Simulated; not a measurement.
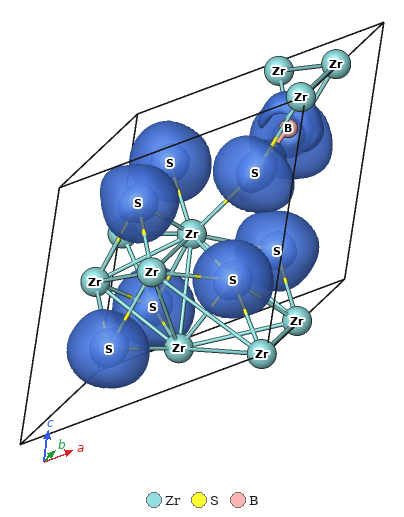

Zr$_{8}$BS$_{8}$ (cell with a defect). Isosurface of the ELF at 0.7 (blue), seen slightly off an axis. Only the valence region is drawn (cores and ρ < 0.01 e/Å³ removed). Sticks mark near contacts.

Computed without spin polarisation.

Theory: DFT PBE, scalar-relativistic, plane waves, PAW.

In a PAW calculation such maps are meaningful between the atoms, not at the nuclei.

Input file:

```
crystal:
  lattice:
    - [0.0, 5.2285202026, -5.2285202026]
    - [5.2285202026, 5.2285202026, 0.0]
    - [5.2285202026, 0.0, -5.2285202026]
  atoms:
    - { symbol: Zr, position: [0.5, 0.5, 0.0] }
    - { symbol: Zr, position: [0.5, 0.0, 0.0] }
    - { symbol: Zr, position: [1.0, 0.5, 0.0] }
    - { symbol: Zr, position: [1.0, 0.0, 0.0] }
    - { symbol: Zr, position: [0.5, 0.5, 0.5] }
    - { symbol: Zr, position: [0.5, 0.0, 0.5] }
    - { symbol: Zr, position: [1.0, 0.5, 0.5] }
    - { symbol: Zr, position: [1.0, 0.0, 0.5] }
    - { symbol: S, position: [0.25, 0.75, 0.25] }
    - { symbol: S, position: [0.25, 0.25, 0.25] }
    - { symbol: S, position: [0.75, 0.75, 0.25] }
    - { symbol: S, position: [0.75, 0.25, 0.25] }
    - { symbol: S, position: [0.25, 0.75, 0.75] }
    - { symbol: S, position: [0.25, 0.25, 0.75] }
    - { symbol: S, position: [0.75, 0.75, 0.75] }
    - { symbol: S, position: [0.75, 0.25, 0.75] }
    - { symbol: B, position: [0.8780198055, 0.3822619052, 0.8616237213] }
basis:
  ecutwfc: 420
  xc_grid: 2
kpoints:
  mp_grid: { grid: [4, 4, 4], shift: [0.0, 0.0, 0.0] }
hamiltonian:
  xc: pbe
scf:
  occupations: { method: gaussian, width: 0.1 }
output:
  forces: true
  stress: false
  eigenvalues: true
  write_density: true
  write_potential: true
  elf: true
  volumetric_format: npy
relax:
  adjacent_minimum: "off"
  f_tol: 0.02
  max_steps: 60
```

Run with:

```sh
dft run input.yaml --threads 4 --pin off --max-ram 10240MiB --backend cpu --events-out ev --progress --plain --runs-dir out
```

The fields are those of the run's last geometry, not of the input's.

Question: What do the ELF domains correspond to?

Answer: The ELF exceeds this value in two regions on S in which the atom's valence shell and bonds are merged, one region wrapped around B (its valence shell) and six regions wrapped around S (the valence shell of each), counted in one cell of 17 atoms. Regions shared between cells count once.

Values along some short contacts:
B–S (1.95 Å): the ELF peaks at about 0.80 between the atoms. Zr–S (2.55 Å): the ELF peaks at about 0.85 in the valence shell of S, 0.8 Å from its nucleus, and is about 0.25 at the midpoint (no localised pair shows between them).

The PBE relaxation behind this (17 atoms in its input) took 8.2 min of wall time on 4 threads of virtual AMD Turin (Zen 5), with a peak memory of 1.4 GiB. The host was shared, and the program was a development build.
